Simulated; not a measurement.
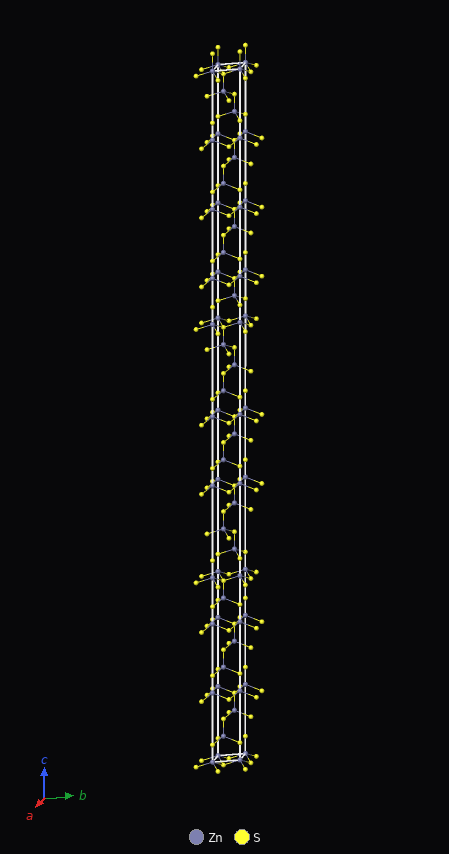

A ball-and-stick rendering, viewed slightly off an axis. One conventional unit cell is framed, with atoms on its boundary repeated. Some neighbours outside the box are added.

Bonds shown: S–Zn up to 2.95 Å (cut-off distances).

The composition is ZnS.

**Describe the coordination of Zn.**

Four S in a tetrahedral arrangement.

**What are the neighbours of S?**

Four Zn in a tetrahedral arrangement.

**What kind of network do the bonds form?**

The bonds build a three-dimensional framework.

Origin of the cell: a structure listed in the Materials Project. Earlier steps of the study may have refined or changed the cell and positions. A calculation with the program used it as input.

Cost: the run behind this (20 atoms in its input) needed 4.7 min on one thread of Intel Xeon 6975P-C (Granite Rapids), with a peak memory of 2 GiB. The host was shared, and the program was a development build.
